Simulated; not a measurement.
# Run report: Ti2Al6H, geometry relaxation (part 2 of 2)

Ti2Al6H (defect cell, 9 atoms in the cell); DFT PBE, scalar-relativistic, plane waves, PAW, no spin polarisation; cutoff 420 eV, 6×6×6 k-mesh, Gaussian smearing of 0.1 eV. The structure derives from a Materials Project entry. It belongs to a series of runs on one base structure; here: H interstitial, charge +0, atoms relaxed at the host's cell.

Output, continued
```
--- Forces (eV/Å), atoms counted from 1 ---
  atom   1  Ti     0.00000000     0.00000000     0.00105399
  atom   2  Ti     0.00000000     0.00000000    -0.00105399
  atom   3  Al     0.00000000     0.00000000     0.00000000
  atom   4  Al     0.00000000     0.00000000     0.00000000
  atom   5  Al     0.01285707    -0.00000000     0.00000000
  atom   6  Al    -0.01285707     0.00000000     0.00000000
  atom   7  Al     0.00000000     0.01285707     0.00000000
  atom   8  Al     0.00000000    -0.01285707     0.00000000
  atom   9  H     -0.00000000    -0.00000000     0.00000000
  max |Σ_I F_I| component: 1.73e-18 eV/Å
--- Band table (eV; the first three rows and the last of 30) ---
  k-point 0: bands = ["-46.5148", "-46.5123", "-22.8781", "-22.8520", "-22.8339", "-22.8339", "-22.8204", "-22.8204", "-0.8340", "3.4887", "5.1062", "5.1062", "5.3186", "5.5135", "6.9015", "6.9209", "6.9209", "7.3302", "8.1136", "8.1136", "8.1901", "10.3693", "10.5343", "10.5343", "10.5789", "10.8270", "11.4591", "11.6331", "13.1014", "13.1014", "13.1564"]
  k-point 1: bands = ["-46.5147", "-46.5125", "-22.8773", "-22.8531", "-22.8332", "-22.8331", "-22.8215", "-22.8214", "-0.6467", "3.1266", "4.2297", "5.1161", "5.3613", "6.1653", "6.6808", "6.7516", "7.1472", "7.3697", "7.5136", "8.6319", "8.8423", "10.4360", "10.4521", "10.6824", "10.9162", "11.5201", "11.6661", "11.7466", "13.0948", "13.1126", "13.2674"]
  k-point 2: bands = ["-46.5142", "-46.5129", "-22.8753", "-22.8557", "-22.8311", "-22.8308", "-22.8243", "-22.8239", "-0.1132", "2.1044", "3.7786", "5.2090", "5.4540", "5.9140", "5.9676", "6.6002", "7.1961", "7.7371", "8.8835", "8.9724", "9.1886", "10.4889", "10.7004", "10.9470", "11.3908", "11.6657", "11.6729", "12.8539", "13.2020", "13.2920", "13.7337"]
  k-point 29: bands = ["-46.5139", "-46.5131", "-22.8760", "-22.8552", "-22.8382", "-22.8369", "-22.8187", "-22.8179", "1.0364", "1.8521", "2.4705", "2.9364", "5.3537", "5.8527", "7.0353", "7.1156", "8.3582", "8.8327", "9.1363", "9.7624", "9.9287", "10.7006", "11.0700", "11.3036", "11.3557", "11.4591", "12.0194", "12.1019", "12.2454", "13.1109", "13.1446"]
--- Relaxed structure (4 steps of the walk, 4 accepted, 0 SCFs on fresh bases) ---
  F+E_penalty+E_count = -8242.23430698 eV   max|allowed force component| = 1.286e-2 eV/Å
  atoms:
    - { symbol: Ti, position: [0.00777233140966626, -0.00777233140966626, -0.00777233140966626] }
    - { symbol: Ti, position: [0.4922276685903336, 0.5077723314096664, 0.5077723314096664] }
    - { symbol: Al, position: [0.5, -4.8432233410796416e-20, -4.8432233410796416e-20] }
    - { symbol: Al, position: [0.0, 0.5, 0.5] }
    - { symbol: Al, position: [0.5091829084143473, 0.4908170915856527, 0.009182908414347324] }
    - { symbol: Al, position: [-0.00918290841434724, 0.00918290841434724, 0.4908170915856528] }
    - { symbol: Al, position: [-0.00918290841434724, 0.4908170915856528, 0.00918290841434724] }
    - { symbol: Al, position: [0.5091829084143473, 0.009182908414347324, 0.4908170915856527] }
    - { symbol: H, position: [0.25, 0.75, 0.75] }
```

Trajectory as extended XYZ (Å, eV, eV/Å), 4 frames, from step=1 to step=4
```
9
Lattice="-3.9797 3.9797 0.0000 0.0000 3.9797 -3.9797 -3.9797 0.0000 -3.9797" Properties=species:S:1:pos:R:3:forces:R:3 step=1 energy=-8242.14241
Ti    0.0000    0.0000    0.0000    0.0000   0.0000   0.0125
Ti   -3.9797    3.9797   -3.9797    0.0000   0.0000  -0.0125
Al   -1.9899    1.9899    0.0000    0.0000   0.0000   0.0000
Al   -1.9899    1.9899   -3.9797    0.0000   0.0000   0.0000
Al   -1.9899    3.9797   -1.9899   -0.6039   0.0000   0.0000
Al   -1.9899    0.0000   -1.9899    0.6039   0.0000   0.0000
Al    0.0000    1.9899   -1.9899    0.0000  -0.6039   0.0000
Al   -3.9797    1.9899   -1.9899    0.0000   0.6039   0.0000
H    -3.9797    3.9797   -5.9696    0.0000   0.0000   0.0000
9
Lattice="-3.9797 3.9797 0.0000 0.0000 3.9797 -3.9797 -3.9797 0.0000 -3.9797" Properties=species:S:1:pos:R:3:forces:R:3 step=2 energy=-8242.23041
Ti    0.0000    0.0000    0.0395    0.0000   0.0000   0.1909
Ti   -3.9797    3.9797   -4.0192    0.0000   0.0000  -0.1909
Al   -1.9899    1.9899    0.0000    0.0000   0.0000   0.0000
Al   -1.9899    1.9899   -3.9797    0.0000   0.0000   0.0000
Al   -2.0595    3.9797   -1.9899    0.0488   0.0000   0.0000
Al   -1.9203    0.0000   -1.9899   -0.0488   0.0000   0.0000
Al    0.0000    1.9203   -1.9899    0.0000   0.0488   0.0000
Al   -3.9797    2.0595   -1.9899    0.0000  -0.0488   0.0000
H    -3.9797    3.9797   -5.9696    0.0000   0.0000   0.0000
9
Lattice="-3.9797 3.9797 0.0000 0.0000 3.9797 -3.9797 -3.9797 0.0000 -3.9797" Properties=species:S:1:pos:R:3:forces:R:3 step=3 energy=-8242.23431
Ti    0.0000    0.0000    0.0619    0.0000   0.0000   0.0010
Ti   -3.9797    3.9797   -4.0416    0.0000   0.0000  -0.0010
Al   -1.9899    1.9899    0.0000    0.0000   0.0000   0.0000
Al   -1.9899    1.9899   -3.9797    0.0000   0.0000   0.0000
Al   -2.0630    3.9797   -1.9899    0.0129   0.0000   0.0000
Al   -1.9168    0.0000   -1.9899   -0.0129   0.0000   0.0000
Al    0.0000    1.9168   -1.9899    0.0000   0.0129   0.0000
Al   -3.9797    2.0630   -1.9899    0.0000  -0.0129   0.0000
H    -3.9797    3.9797   -5.9696    0.0000   0.0000   0.0000
9
Lattice="-3.9797 3.9797 0.0000 0.0000 3.9797 -3.9797 -3.9797 0.0000 -3.9797" Properties=species:S:1:pos:R:3:forces:R:3 step=4 energy=-8242.23431
Ti    0.0000    0.0000    0.0619    0.0000   0.0000   0.0011
Ti   -3.9797    3.9797   -4.0416    0.0000   0.0000  -0.0011
Al   -1.9899    1.9899    0.0000    0.0000   0.0000   0.0000
Al   -1.9899    1.9899   -3.9797    0.0000   0.0000   0.0000
Al   -2.0630    3.9797   -1.9899    0.0129   0.0000   0.0000
Al   -1.9168    0.0000   -1.9899   -0.0129   0.0000   0.0000
Al    0.0000    1.9168   -1.9899    0.0000   0.0129   0.0000
Al   -3.9797    2.0630   -1.9899    0.0000  -0.0129   0.0000
H    -3.9797    3.9797   -5.9696    0.0000   0.0000   0.0000
```

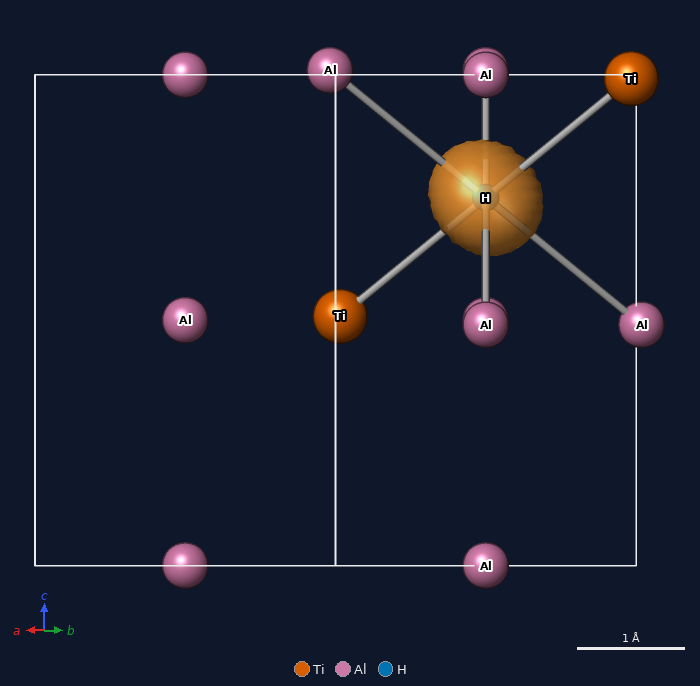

*Isosurface of the ELF at 0.8 (orange), seen along [110]. Core shells and regions of very low density are left out. Sticks mark near contacts. The outline is the calculation cell.*

Values along the shortest contacts: Ti–H (1.93 Å): the ELF climbs to about 1 towards the hydrogen, as it does in any bond to H. Core electrons are frozen (PAW), so the fields are smoothed inside the atomic spheres.

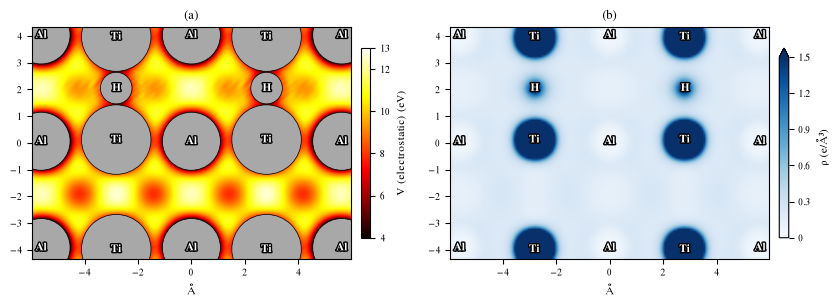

*(a) electrostatic potential energy of an electron; (b) valence electron density on the (011̄) plane of the calculation cell. Grey discs, where drawn, cover atomic cores.*

The section cuts through Ti, Al and H sites. Ti–H (1.93 Å): ρ is about 0.42 e/Å³ halfway, with its minimum of 0.32 e/Å³ about 1.1 Å from Ti. Away from the nuclei the density in this plane falls to 0.12 e/Å³ at its lowest. Outside the cores the potential energy rises away from the atoms and is highest about 1.9 Å from the nearest atoms; outside the discs it spans about 8 eV, and its zero is arbitrary.

The run was set up as follows.

Input file
```yaml
crystal:
  lattice:
    - [-3.9797267091, 3.9797267091, 0.0]
    - [0.0, 3.9797267091, -3.9797267091]
    - [-3.9797267091, 0.0, -3.9797267091]
  atoms:
    - { symbol: Ti, position: [0.0, 0.0, 0.0] }
    - { symbol: Ti, position: [0.5, 0.5, 0.5] }
    - { symbol: Al, position: [0.5, 0.0, 0.0] }
    - { symbol: Al, position: [0.0, 0.5, 0.5] }
    - { symbol: Al, position: [0.5, 0.5, 0.0] }
    - { symbol: Al, position: [0.0, 0.0, 0.5] }
    - { symbol: Al, position: [0.0, 0.5, 0.0] }
    - { symbol: Al, position: [0.5, 0.0, 0.5] }
    - { symbol: H, position: [0.25, 0.75, 0.75] }
basis:
  ecutwfc: 420
  xc_grid: 2
kpoints:
  mp_grid: { grid: [6, 6, 6], shift: [0.0, 0.0, 0.0] }
hamiltonian:
  xc: pbe
scf:
  occupations: { method: gaussian, width: 0.1 }
output:
  forces: true
  stress: false
  eigenvalues: true
  write_density: true
  write_potential: true
  elf: true
  volumetric_format: npy
relax:
  adjacent_minimum: "off"
  f_tol: 0.025
  max_steps: 45
```

Command:
```bash
dft run input.yaml --threads 4 --pin off --max-ram 10240MiB --backend cpu --events-out ev --progress --plain --runs-dir out
```

Summary

| quantity | value |
| --- | --- |
| outcome | converged |
| electrons treated | 43 |
| free energy | −8242.2343 eV |
| Fermi energy | 10.467 eV |
| gap on the k-point mesh | none (metallic) |
| final volume | 126.06 Å³ |
| largest force (length of the vector) at the end | 0.013 eV/Å |
| hardware | 4 threads of Oxide Virtual Turin-like (Zen 5), 32 GiB of memory available, shared host |
| wall time | 7.1 s (CPU time 24 s) |
| peak memory | 0.56 GiB |
